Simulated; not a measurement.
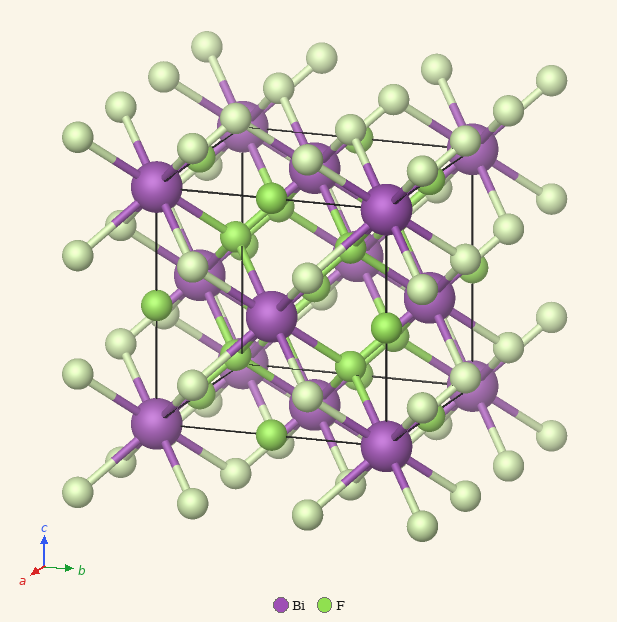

Ball-and-stick model, viewed slightly off an axis. Thin lines show the conventional unit cell, with boundary atoms drawn in all their periodic places. Neighbours across the faces are drawn wherever a bond reaches them, in fainter colours.

BiF$_{3}$, D0₃ (BiF₃ or Fe₃Al type), space group Fm-3m (No. 225), a = 5.751 Å, b = 5.751 Å, c = 5.751 Å, α = 90.00°, β = 90.00°, γ = 90.00°. The cell started as a measured structure from the Crystallography Open Database. Earlier steps of the study may have refined or changed the cell and positions. It was run through an electronic-structure code as a DFT input.

This one geometry was computed with an electronic-structure code (DFT, plane waves, PAW) at four levels of theory: PBE+D3(BJ) with spin-orbit coupling, PBEsol, PBE+D3(BJ) and r2SCAN.

> Which level gives the highest pressure at this volume, and what does that say about its equilibrium volume?

Highest: PBE+D3(BJ) with spin-orbit coupling (0.4 GPa) and PBE+D3(BJ) (0.0 GPa), which points to the largest equilibrium volume. Lowest, with the smallest volume: PBEsol (-3.9 GPa). Levels within 0.5 GPa of each other can't be told apart.

> How does the band gap change with the level of theory?

PBE+D3(BJ) with spin-orbit coupling: a gap of 3.30 eV, indirect; PBEsol: a gap of 3.94 eV, indirect; PBE+D3(BJ): a gap of 4.06 eV, indirect; r2SCAN: a gap of 4.68 eV, indirect.

> Collect the results in a table.

| level | cutoff (eV) | k-mesh of the run's cell | gap (eV) | pressure (GPa) |
| --- | --- | --- | --- | --- |
| PBE+D3(BJ) with spin-orbit coupling | 420 | 8×8×8 | 3.30 | 0.4 |
| PBEsol | 420 | 8×8×8 | 3.94 | -3.9 |
| PBE+D3(BJ) | 420 | 8×8×8 | 4.06 | 0.0 |
| r2SCAN | 500 | 8×8×8 | 4.68 | -3.1 |

Gaps are taken on the k-mesh, the band path or extra points of each run.

Wall time of the runs with 4 atoms in the input: PBE+D3(BJ) single point, 23 s; PBE+D3(BJ) single point with spin-orbit coupling, 56 s; PBEsol single point, 72 s; r2SCAN single point, 82 s. They ran on one thread of Arm Neoverse V2 or Intel Xeon at 2.5 GHz (Skylake/Cascade Lake). Launch command: `dft run input.yaml --threads 1 --pin off --max-ram 2560MiB --backend cpu --events-out ev --progress --plain --runs-dir out`. Each time covers all that its run computed. The hosts were shared with other jobs. The program was a development build.
